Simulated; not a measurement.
The structure in question:

```
Gd Cu O
1.0
     3.92530    0.00000    0.00000
     0.00000    3.92530    0.00000
     0.00000    0.00000   11.97559
Gd Cu O
4 2 8
Direct
  0.00000 0.00000 0.34890
  0.50000 0.50000 0.15110
  0.50000 0.50000 0.84890
  0.00000 0.00000 0.65110
  0.00000 0.00000 0.00000
  0.50000 0.50000 0.50000
  0.00000 0.50000 0.25000
  0.50000 0.00000 0.25000
  0.00000 0.50000 0.00000
  0.50000 0.00000 0.00000
  0.50000 0.00000 0.75000
  0.00000 0.50000 0.75000
  0.50000 0.00000 0.50000
  0.00000 0.50000 0.50000
```

Summarise the structure in words.

Answer. Chemical formula Gd₂CuO₄. It takes space group I4/mmm (No. 139) on a body-centred tetragonal lattice. Content of the cell: 4 Gd, 2 Cu, 8 O (Z = 2). Each Gd atom is coordinated by eight O in a distorted cubic arrangement at 2.29 to 2.67 Å. The neighbours of Cu are four O in a square planar arrangement at 1.96 Å. O takes two kinds of site: 4d with four Gd in a distorted tetrahedral arrangement at 2.29 Å; 4c with four Gd and two Cu in a distorted octahedral arrangement (2.67 Å to Gd, 1.96 Å to Cu). The bonds build a three-dimensional framework.

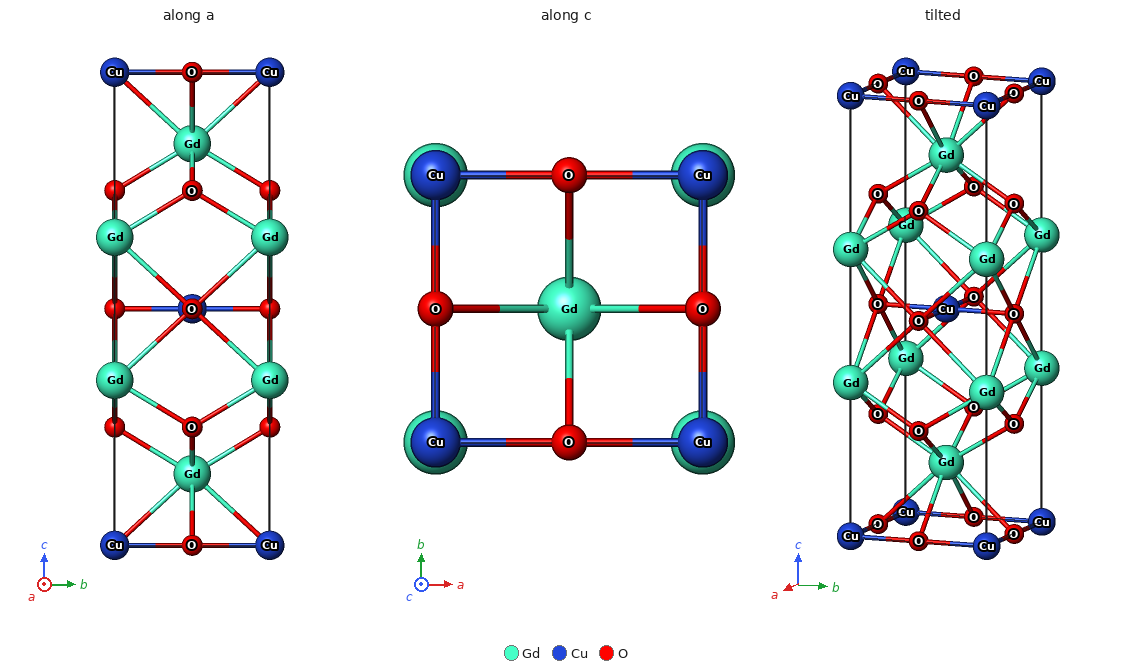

Ball-and-stick representation of a periodic structure, projected along the a axis, along the c axis and slightly off an axis. The wireframe shows the conventional unit cell. Colours: gadolinium teal, copper blue, oxygen red.

The initial geometry was a structure as deposited in the Crystallography Open Database. It was relaxed at fixed volume with DFT PBE+U, scalar-relativistic, plane waves, PAW.

Time and hardware: the PBE+U fixed-volume relaxation behind this (7 atoms in its input) needed 73 s (wall time) on 4 threads of Intel Xeon Platinum 8488C (Sapphire Rapids), with a peak memory of 1.4 GiB. The command was `dft run input.yaml --threads 4 --pin off --max-ram 8192MiB --backend cpu --events-out ev --progress --plain --runs-dir out`. The host was shared with other jobs. The program was a development build.
